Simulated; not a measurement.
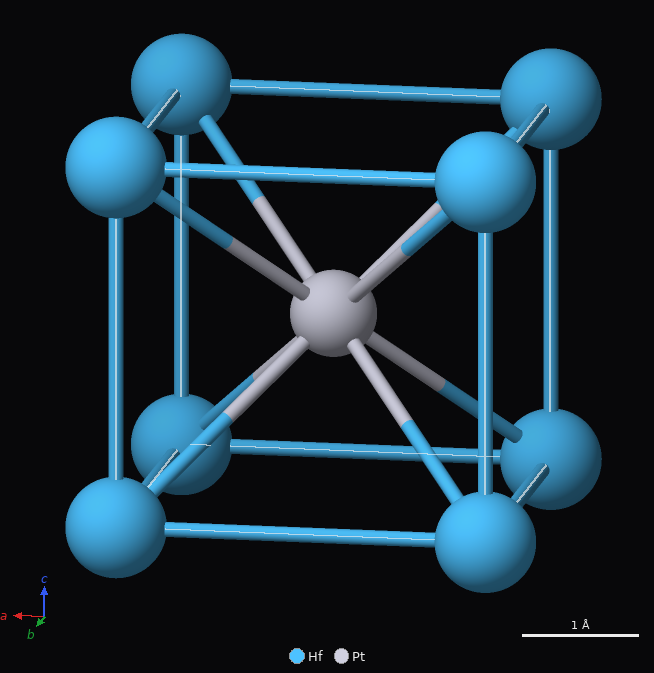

The image is a ball-and-stick drawing of a crystal, viewed from a general direction. The lines enclose the unit cell; boundary atoms appear with their images. Cell: a = 3.246 Å, b = 3.246 Å, c = 3.198 Å, α = 90.00°, β = 90.00°, γ = 90.00°.

The stoichiometry is HfPt. Strictly the space group is P4/mmm (No. 123, within 0.01 Å). It is a distorted form of a primitive cubic structure, space group Pm-3m (No. 221) within 0.25 Å: caesium chloride (CsCl, B2) type. The cell comprises 1 formula unit: 1 Hf, 1 Pt.

The model was built from a structure as deposited in the Crystallography Open Database. The cell was then strained or its atoms displaced on purpose. A calculation with the program used it as input.

At this level of theory the cell isn't at rest (compressed, at 21 GPa), so its distances can differ from those at equilibrium, the more so the softer the solid.

The run behind this (2 atoms in its input) took 2 min of wall time on one thread (processor not recorded). The program was a development build.
